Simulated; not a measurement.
MoS2

Input

```
crystal:
  lattice:
    - [-3.1157188068, 0.0, 0.0]
    - [-1.5578594034, -2.6982916378, 0.0]
    - [-0.7789297017, 1.3491458188, 19.557072316]
  atoms:
    - { symbol: Mo, position: [0.5926829554, 0.7406503779, 0.1479674225] }
    - { symbol: Mo, position: [0.6301800471, 0.3698199529, 0.7396399059] }
    - { symbol: Mo, position: [0.1114315012, 0.5552351654, 0.4438036642] }
    - { symbol: S, position: [0.2570139014, 1.0763194319, 0.8193055305] }
    - { symbol: S, position: [0.7382653556, 0.2617346444, 0.5234692888] }
    - { symbol: S, position: [0.2195168097, 0.4471498569, 0.2276330472] }
    - { symbol: S, position: [0.3367460827, 0.9965872506, 0.6598411679] }
    - { symbol: S, position: [0.8179975369, 0.1820024631, 0.3640049263] }
    - { symbol: S, position: [0.299248991, 0.3674176756, 0.0681686846] }
basis:
  ecutwfc: 420
kpoints:
  mp_grid: { grid: [12, 12, 2] }
hamiltonian:
  xc: pbesol
  pseudopotentials: { kind: paw, paw: { folder: soft_1 } }
  dispersion: d3bj
scf:
  occupations: { method: gaussian, width: 0.05 }
output:
  forces: true
  stress: true
  eigenvalues: true
  write_density: true
  write_potential: true
  elf: true
  volumetric_format: npy
```

Command:

```sh
dft run input.yaml --threads 2 --pin off --max-ram 4096MiB --backend cpu --events-out ev --progress --plain --runs-dir out
```

Below, planes, directions and counts refer to the conventional cell (a = 5.40 Å, b = 3.12 Å, c = 19.74 Å, α = 90.00°, β = 97.86°, γ = 90.00°).

Space group Cm; a point of a scan over the structure, not its minimum; computed without spin polarisation; PAW files of the earlier set (soft_1).

Level of theory: DFT PBEsol+D3(BJ), scalar-relativistic, plane waves, PAW.

### What can the converged valence pseudo-density and electron localisation function tell about the bonding?

Mo–S (2.38 Å): ρ at the midpoint is about 0.63 e/Å³; the ELF peaks at about 0.85 in the valence shell of S, 0.8 Å from its nucleus, and is about 0.45 at the midpoint.

### Metal or insulator at this level of theory?

It is gapped, with a Kohn–Sham gap of 0.73 eV on the k-point mesh, an upper bound to the gap of this method.

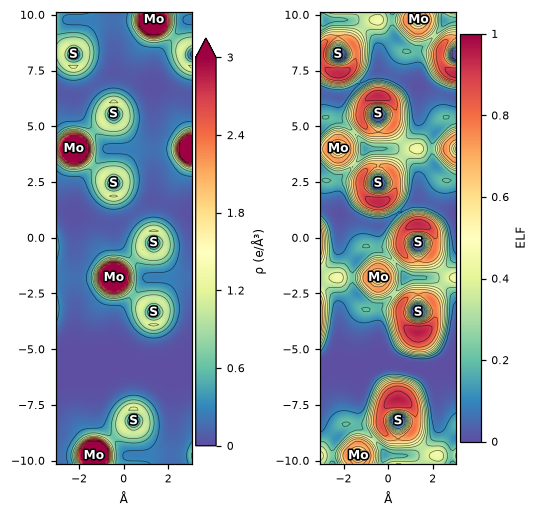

Computed valence pseudo-density and electron localisation function on the (010) plane of the conventional cell, in this order. 

In a PAW calculation such maps are meaningful between the atoms, not at the nuclei.

Run time: the PBEsol+D3(BJ) single point behind this (9 atoms in its input) needed 2.4 min of wall time on 2 threads of Arm Neoverse N1, with a peak memory of 0.95 GiB. The host was shared, so the time is rough. The program was a development build.
